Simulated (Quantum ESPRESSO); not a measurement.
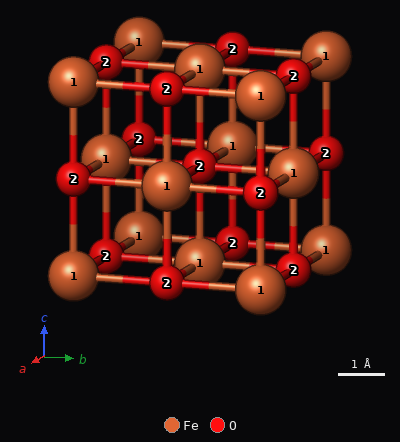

The structure (ball-and-stick view of the cell 4 times as large as that of the calculation, set on its symmetry axes, seen slightly off an axis; atoms are numbered from 1 in the order of the input). An atom can appear more than once, as a periodic image. Near neighbours in the periodic cell (some may lie outside the picture): Fe has 6 O at 2.16 Å; O has 6 Fe at 2.16 Å.

**Run report: FeO, projected density-of-states run (part 1 of 3)**

The run: projected density-of-states run of FeO (Fm-3m, 2 atoms in the cell). Method and program: Kohn-Sham DFT of a periodic cell, PBE with D3(BJ), DFT+U, SSSP 1.3 efficiency PBE, spin-polarised (Quantum ESPRESSO 7.5).

The structure derives from an entry of the Crystallography Open Database.

## What the program printed
```
This program is part of the open-source Quantum ESPRESSO suite
     for quantum simulation of materials; please cite
         "P. Giannozzi et al., J. Phys.:Condens. Matter 21 395502 (2009);
         "P. Giannozzi et al., J. Phys.:Condens. Matter 29 465901 (2017);
         "P. Giannozzi et al., J. Chem. Phys. 152 154105 (2020);
          URL
     in publications or presentations arising from this work. More details at

     file Fe.pbe-spn-kjpaw_psl.0.2.1.UPF: wavefunction(s)  3D renormalized
     file O.pbe-n-kjpaw_psl.0.1.UPF: wavefunction(s)  2P renormalized

     G-vector sticks info
     --------------------
     sticks:   dense  smooth     PW     G-vecs:    dense   smooth      PW
     Sum        1789     583    187                49805     9377    1687

     Using Slab Decomposition

     bravais-lattice index     =            0
     lattice parameter (alat)  =       5.7603  a.u.
     unit-cell volume          =     135.1482 (a.u.)^3
     number of atoms/cell      =            2
     number of atomic types    =            2
     number of electrons       =        22.00
     number of Kohn-Sham states=           21
     kinetic-energy cutoff     =      64.0000  Ry
     charge density cutoff     =     782.0000  Ry
     scf convergence threshold =      4.0E-10
     mixing beta               =       0.3000
     number of iterations used =            8  plain     mixing
     Exchange-correlation= SLA  PW   PBX  PBC
                           (   1   4   3   4   0   0   0)
     Hubbard projectors: ortho-atomic
     Hubbard parameters of DFT+U (Dudarev formulation) in eV:
     U(Fe-3d) =  5.0000

     Internal variables: lda_plus_u =T, lda_plus_u_kind = 0

     Internal variables: orbital_resolved =F, hub_pot_fix =F, apply_U = F

     celldm(1)=   5.760255  celldm(2)=   0.000000  celldm(3)=   0.000000
     celldm(4)=   0.000000  celldm(5)=   0.000000  celldm(6)=   0.000000

     crystal axes: (cart. coord. in units of alat)
               a(1) = (   0.000000   0.707107   0.707107 )
               a(2) = (   0.707107   0.000000   0.707107 )
               a(3) = (   0.707107   0.707107   0.000000 )

     reciprocal axes: (cart. coord. in units 2 pi/alat)
               b(1) = ( -0.707107  0.707107  0.707107 )
               b(2) = (  0.707107 -0.707107  0.707107 )
               b(3) = (  0.707107  0.707107 -0.707107 )

     PseudoPot. # 1 for Fe read from file:
     Fe.pbe-spn-kjpaw_psl.0.2.1.UPF
     Pseudo is Projector augmented-wave + core cor, Zval = 16.0
     Generated using "atomic" code by A. Dal Corso  v.5.0.99 svn rev. 10869
     Shape of augmentation charge: PSQ
     Using radial grid of 1191 points,  6 beta functions with:
                l(1) =   0
                l(2) =   0
                l(3) =   1
                l(4) =   1
                l(5) =   2
                l(6) =   2
     Q(r) pseudized with 0 coefficients

     PseudoPot. # 2 for O  read from file:
     O.pbe-n-kjpaw_psl.0.1.UPF
     Pseudo is Projector augmented-wave + core cor, Zval =  6.0
     Generated using "atomic" code by A. Dal Corso  v.5.0.99 svn rev. 10869
     Shape of augmentation charge: BESSEL
     Using radial grid of 1095 points,  4 beta functions with:
                l(1) =   0
                l(2) =   0
                l(3) =   1
                l(4) =   1
     Q(r) pseudized with 0 coefficients

     atomic species   valence    mass     pseudopotential
     Fe               16.00    55.84500     Fe( 1.00)
     O                 6.00    15.99900     O ( 1.00)

     Starting magnetic structure
     atomic species   magnetization
     Fe              0.188
     O               0.000

     No symmetry found

   Cartesian axes

     site n.     atom                  positions (alat units)
         1        Fe     tau(   1) = (   0.0000000   0.0000000   0.0000000  )
         2        O      tau(   2) = (   0.7071068   0.7071068   0.7071068  )

     --------------------------------------------
     DFT-D3 Dispersion Correction (3-body terms):
     --------------------------------------------
       Reference C6 values for interpolation:

         atom   Coordination number   C6
         O          0.000            31.01
         O          0.993            25.63
         O          1.989            20.74
         Fe         0.000           982.67
         Fe         1.648           409.99
         Fe         9.138           219.01

       Values used:

         atom   Coordination number  R0_AB[au]  C6      C8
         Fe         6.132            3.252    219.01  20487.87
         O          3.808            2.345     20.74    418.58

         Molecular C6 ( Ry / a.u.^6 ) =       368.38

     number of k points=    36  Gaussian smearing, width (Ry)=  0.0100
                       cart. coord. in units 2pi/alat
        k(    1) = (   0.0000000   0.0000000   0.0000000), wk =   0.0156250
        k(    2) = (   0.1767767   0.1767767  -0.1767767), wk =   0.0312500
        k(    3) = (  -0.3535534  -0.3535534   0.3535534), wk =   0.0156250
        k(    4) = (   0.1767767  -0.1767767   0.1767767), wk =   0.0312500
        k(    5) = (   0.3535534   0.0000000   0.0000000), wk =   0.0312500
        k(    6) = (  -0.1767767  -0.5303301   0.5303301), wk =   0.0312500
        k(    7) = (   0.0000000  -0.3535534   0.3535534), wk =   0.0312500
        k(    8) = (  -0.3535534   0.3535534  -0.3535534), wk =   0.0156250
        k(    9) = (  -0.1767767   0.5303301  -0.5303301), wk =   0.0312500
        k(   10) = (  -0.7071068   0.0000000   0.0000000), wk =   0.0156250
        k(   11) = (  -0.1767767   0.1767767   0.1767767), wk =   0.0312500
        k(   12) = (   0.0000000   0.3535534   0.0000000), wk =   0.0312500
        k(   13) = (  -0.5303301  -0.1767767   0.5303301), wk =   0.0312500
        k(   14) = (  -0.3535534   0.0000000   0.3535534), wk =   0.0312500
        k(   15) = (   0.0000000   0.0000000   0.3535534), wk =   0.0312500
        k(   16) = (   0.1767767   0.1767767   0.1767767), wk =   0.0312500
        k(   17) = (  -0.3535534  -0.3535534   0.7071068), wk =   0.0312500
        k(   18) = (  -0.1767767  -0.1767767   0.5303301), wk =   0.0312500
        k(   19) = (  -0.5303301   0.5303301  -0.1767767), wk =   0.0312500
        k(   20) = (  -0.3535534   0.7071068  -0.3535534), wk =   0.0312500
        k(   21) = (  -0.8838835   0.1767767   0.1767767), wk =   0.0312500
        k(   22) = (  -0.7071068   0.3535534   0.0000000), wk =   0.0312500
        k(   23) = (  -0.3535534   0.3535534   0.0000000), wk =   0.0312500
        k(   24) = (  -0.1767767   0.5303301  -0.1767767), wk =   0.0312500
        k(   25) = (  -0.7071068   0.0000000   0.3535534), wk =   0.0312500
        k(   26) = (  -0.5303301   0.1767767   0.1767767), wk =   0.0312500
        k(   27) = (   0.3535534  -0.3535534  -0.3535534), wk =   0.0156250
        k(   28) = (   0.5303301  -0.1767767  -0.5303301), wk =   0.0312500
        k(   29) = (   0.0000000  -0.7071068   0.0000000), wk =   0.0156250
        k(   30) = (   0.5303301  -0.5303301  -0.1767767), wk =   0.0312500
        k(   31) = (   0.7071068  -0.3535534  -0.3535534), wk =   0.0312500
        k(   32) = (   0.1767767  -0.8838835   0.1767767), wk =   0.0312500
        k(   33) = (   0.3535534  -0.7071068   0.0000000), wk =   0.0312500
        k(   34) = (   0.0000000   0.0000000  -0.7071068), wk =   0.0156250
        k(   35) = (   0.1767767   0.1767767  -0.8838835), wk =   0.0312500
        k(   36) = (  -0.3535534  -0.3535534  -0.3535534), wk =   0.0156250

     Dense  grid:    49805 G-vectors     FFT dimensions: (  54,  54,  54)

     Smooth grid:     9377 G-vectors     FFT dimensions: (  30,  30,  30)

     Check: negative core charge=   -0.000017
     Generating pointlists ...
     new r_m :   0.2917 (alat units)  1.6802 (a.u.) for type    1
     new r_m :   0.2917 (alat units)  1.6802 (a.u.) for type    2

     Initial potential from superposition of free atoms

     starting charge      21.9996, renormalised to      22.0000

     STARTING HUBBARD OCCUPATIONS:

     =================== HUBBARD OCCUPATIONS ===================
     ------------------------ ATOM    1 ------------------------
     Tr[ns(  1)] (up, down, total) =   5.00000  1.00000  6.00000
     Atomic magnetic moment for atom   1 =   4.00000
     SPIN  1
     eigenvalues:
       1.000  1.000  1.000  1.000  1.000
     eigenvectors (columns):
       1.000  0.000  0.000  0.000  0.000
       0.000  1.000  0.000  0.000  0.000
       0.000  0.000  1.000  0.000  0.000
       0.000  0.000  0.000  1.000  0.000
       0.000  0.000  0.000  0.000  1.000
     occupation matrix ns (before diag.):
       1.000  0.000  0.000  0.000  0.000
       0.000  1.000  0.000  0.000  0.000
       0.000  0.000  1.000  0.000  0.000
       0.000  0.000  0.000  1.000  0.000
       0.000  0.000  0.000  0.000  1.000
     SPIN  2
     eigenvalues:
       0.200  0.200  0.200  0.200  0.200
     eigenvectors (columns):
       1.000  0.000  0.000  0.000  0.000
       0.000  1.000  0.000  0.000  0.000
       0.000  0.000  1.000  0.000  0.000
       0.000  0.000  0.000  1.000  0.000
       0.000  0.000  0.000  0.000  1.000
     occupation matrix ns (before diag.):
       0.200  0.000  0.000  0.000  0.000
       0.000  0.200  0.000  0.000  0.000
       0.000  0.000  0.200  0.000  0.000
       0.000  0.000  0.000  0.200  0.000
       0.000  0.000  0.000  0.000  0.200

     Number of occupied Hubbard levels =    6.0000

     Atomic wfc used for Hubbard projectors are orthogonalized

     Starting wfcs are   17 randomized atomic wfcs +    4 random wfcs

     Self-consistent Calculation

     iteration #  1     ecut=    64.00 Ry     beta= 0.30
     Davidson diagonalization with overlap
     ethr =  1.00E-02,  avg # of iterations =  5.7

     =================== HUBBARD OCCUPATIONS ===================
     ------------------------ ATOM    1 ------------------------
     Tr[ns(  1)] (up, down, total) =   4.97694  1.12673  6.10367
     Atomic magnetic moment for atom   1 =   3.85021
     SPIN  1
     eigenvalues:
       0.995  0.995  0.995  0.995  0.995
     eigenvectors (columns):
       0.011 -0.014  0.025 -0.117  0.993
       0.820  0.225  0.526 -0.011 -0.021
       0.568 -0.203 -0.798  0.004  0.012
       0.009 -0.006  0.015  0.993  0.117
      -0.073  0.953 -0.294  0.008  0.023
     occupation matrix ns (before diag.):
       0.995 -0.000  0.000  0.000  0.000
      -0.000  0.995 -0.000 -0.000 -0.000
       0.000 -0.000  0.995  0.000  0.000
       0.000 -0.000  0.000  0.995  0.000
       0.000 -0.000  0.000  0.000  0.995
     SPIN  2
     eigenvalues:
       0.084  0.084  0.319  0.320  0.321
     eigenvectors (columns):
       0.680  0.733  0.000 -0.001 -0.000
      -0.000  0.000 -0.863  0.321 -0.391
       0.001 -0.000 -0.148  0.579  0.802
      -0.733  0.680  0.000  0.001  0.001
      -0.001  0.000 -0.484 -0.749  0.452
     occupation matrix ns (before diag.):
       0.084 -0.000 -0.000  0.000  0.000
      -0.000  0.319 -0.000 -0.000 -0.000
      -0.000 -0.000  0.320  0.000  0.000
       0.000 -0.000  0.000  0.084 -0.000
       0.000 -0.000  0.000 -0.000  0.320

     Number of occupied Hubbard levels =    6.1037

     WARNING!!! Modifying starting ns matrices according to input values

     =================== HUBBARD OCCUPATIONS ===================
     ------------------------ ATOM    1 ------------------------
     Tr[ns(  1)] (up, down, total) =   2.89200  1.34500  4.23700
     Atomic magnetic moment for atom   1 =   1.54700
     SPIN  1
     eigenvalues:
       0.335  0.424  0.641  0.742  0.750
     eigenvectors (columns):
      -0.014  0.011  0.993  0.025 -0.117
       0.225  0.820 -0.021  0.526 -0.011
      -0.203  0.568  0.012 -0.798  0.004
      -0.006  0.009  0.117  0.015  0.993
       0.953 -0.073  0.023 -0.294  0.008
     occupation matrix ns (before diag.):
       0.642  0.001 -0.004 -0.013  0.003
       0.001  0.507 -0.129 -0.002 -0.068
      -0.004 -0.129  0.623 -0.002  0.092
      -0.013 -0.002 -0.002  0.748  0.002
       0.003 -0.068  0.092  0.002  0.371
     SPIN  2
     eigenvalues:
       0.068  0.090  0.210  0.267  0.710
     eigenvectors (columns):
       0.001  0.000 -0.680 -0.733 -0.000
      -0.321 -0.863  0.000 -0.000 -0.391
      -0.579 -0.148 -0.001  0.000  0.802
      -0.001  0.000  0.733 -0.680  0.001
       0.749 -0.484  0.001 -0.000  0.452
     occupation matrix ns (before diag.):
       0.241  0.000 -0.000  0.028 -0.000
       0.000  0.183 -0.198 -0.000 -0.104
      -0.000 -0.198  0.481  0.000  0.234
       0.028 -0.000  0.000  0.236  0.000
      -0.000 -0.104  0.234  0.000  0.204

     Number of occupied Hubbard levels =    4.2370

     negative rho (up, down):  0.000E+00 9.653E-06

     total energy              =    -370.91871757 Ry
     estimated scf accuracy    <       0.35873757 Ry

     total magnetization       =     4.03 Bohr mag/cell
     absolute magnetization    =     4.03 Bohr mag/cell

     iteration #  2     ecut=    64.00 Ry     beta= 0.30
     Davidson diagonalization with overlap
     ethr =  1.63E-03,  avg # of iterations =  1.7

     negative rho (up, down):  0.000E+00 2.428E-05

     total energy              =    -370.67383501 Ry
     estimated scf accuracy    <       0.31297386 Ry

     total magnetization       =     4.00 Bohr mag/cell
     absolute magnetization    =     4.00 Bohr mag/cell

     iteration #  3     ecut=    64.00 Ry     beta= 0.30
     Davidson diagonalization with overlap
     ethr =  1.42E-03,  avg # of iterations =  1.1

     negative rho (up, down):  0.000E+00 8.352E-05

     total energy              =    -370.82438167 Ry
     estimated scf accuracy    <       0.20924556 Ry

     total magnetization       =     4.00 Bohr mag/cell
     absolute magnetization    =     4.00 Bohr mag/cell

     iteration #  4     ecut=    64.00 Ry     beta= 0.30
     Davidson diagonalization with overlap
     ethr =  9.51E-04,  avg # of iterations =  1.1

     negative rho (up, down):  0.000E+00 9.286E-05

     total energy              =    -370.83695171 Ry
     estimated scf accuracy    <       0.01225877 Ry

     total magnetization       =     4.00 Bohr mag/cell
     absolute magnetization    =     4.00 Bohr mag/cell

     iteration #  5     ecut=    64.00 Ry     beta= 0.30
     Davidson diagonalization with overlap
     ethr =  5.57E-05,  avg # of iterations =  2.0

     negative rho (up, down):  0.000E+00 1.038E-04

     total energy              =    -370.84010209 Ry
     estimated scf accuracy    <       0.00288802 Ry

     total magnetization       =     4.00 Bohr mag/cell
     absolute magnetization    =     4.00 Bohr mag/cell

     iteration #  6     ecut=    64.00 Ry     beta= 0.30
     Davidson diagonalization with overlap
     ethr =  1.31E-05,  avg # of iterations =  2.2

     negative rho (up, down):  0.000E+00 1.033E-04

     total energy              =    -370.84080085 Ry
     estimated scf accuracy    <       0.00013229 Ry

     total magnetization       =     4.00 Bohr mag/cell
     absolute magnetization    =     4.00 Bohr mag/cell

     iteration #  7     ecut=    64.00 Ry     beta= 0.30
     Davidson diagonalization with overlap
     ethr =  6.01E-07,  avg # of iterations =  3.9

     negative rho (up, down):  0.000E+00 1.035E-04

     total energy              =    -370.84107317 Ry
     estimated scf accuracy    <       0.00001876 Ry

     total magnetization       =     4.00 Bohr mag/cell
     absolute magnetization    =     4.00 Bohr mag/cell

     iteration #  8     ecut=    64.00 Ry     beta= 0.30
     Davidson diagonalization with overlap
     ethr =  8.53E-08,  avg # of iterations =  2.0

     negative rho (up, down):  0.000E+00 1.037E-04

     total energy              =    -370.84120081 Ry
     estimated scf accuracy    <       0.00001524 Ry

     total magnetization       =     4.00 Bohr mag/cell
     absolute magnetization    =     4.00 Bohr mag/cell

     iteration #  9     ecut=    64.00 Ry     beta= 0.30
     Davidson diagonalization with overlap
     ethr =  6.93E-08,  avg # of iterations =  1.1

     negative rho (up, down):  0.000E+00 1.038E-04

     total energy              =    -370.84128089 Ry
     estimated scf accuracy    <       0.00001289 Ry

     total magnetization       =     4.00 Bohr mag/cell
     absolute magnetization    =     4.00 Bohr mag/cell

     iteration # 10     ecut=    64.00 Ry     beta= 0.30
     Davidson diagonalization with overlap
     ethr =  5.86E-08,  avg # of iterations =  1.0

     negative rho (up, down):  0.000E+00 1.038E-04

     total energy              =    -370.84077736 Ry
     estimated scf accuracy    <       0.00001206 Ry

     total magnetization       =     4.00 Bohr mag/cell
     absolute magnetization    =     4.00 Bohr mag/cell

[... 43 further cycles ...]
     iteration # 54     ecut=    64.00 Ry     beta= 0.30
     Davidson diagonalization with overlap
     ethr =  9.12E-11,  avg # of iterations =  3.0

     negative rho (up, down):  0.000E+00 1.042E-04

     total energy              =    -370.84173368 Ry
     estimated scf accuracy    <          6.4E-09 Ry

     total magnetization       =     4.00 Bohr mag/cell
     absolute magnetization    =     4.00 Bohr mag/cell

     iteration # 55     ecut=    64.00 Ry     beta= 0.30
     Davidson diagonalization with overlap
     ethr =  2.92E-11,  avg # of iterations =  3.0

     negative rho (up, down):  0.000E+00 1.042E-04

     total energy              =    -370.84173458 Ry
     estimated scf accuracy    <          4.1E-09 Ry

     total magnetization       =     4.00 Bohr mag/cell
     absolute magnetization    =     4.00 Bohr mag/cell

     iteration # 56     ecut=    64.00 Ry     beta= 0.30
     Davidson diagonalization with overlap
     ethr =  1.85E-11,  avg # of iterations =  3.0

     negative rho (up, down):  0.000E+00 1.042E-04

     total energy              =    -370.84173231 Ry
     estimated scf accuracy    <          2.4E-09 Ry

     total magnetization       =     4.00 Bohr mag/cell
     absolute magnetization    =     4.00 Bohr mag/cell

     iteration # 57     ecut=    64.00 Ry     beta= 0.30
     Davidson diagonalization with overlap
     ethr =  1.09E-11,  avg # of iterations =  4.1

     negative rho (up, down):  0.000E+00 1.042E-04

     total energy              =    -370.84173483 Ry
     estimated scf accuracy    <          2.0E-09 Ry

     total magnetization       =     4.00 Bohr mag/cell
     absolute magnetization    =     4.00 Bohr mag/cell

     iteration # 58     ecut=    64.00 Ry     beta= 0.30
     Davidson diagonalization with overlap
     ethr =  9.13E-12,  avg # of iterations =  3.0
```

The Quantum ESPRESSO run behind this (2 atoms in its input) needed 4.2 min of wall time on one thread of Intel Xeon at 2.8 GHz (Skylake/Cascade Lake). The host was shared with other jobs.
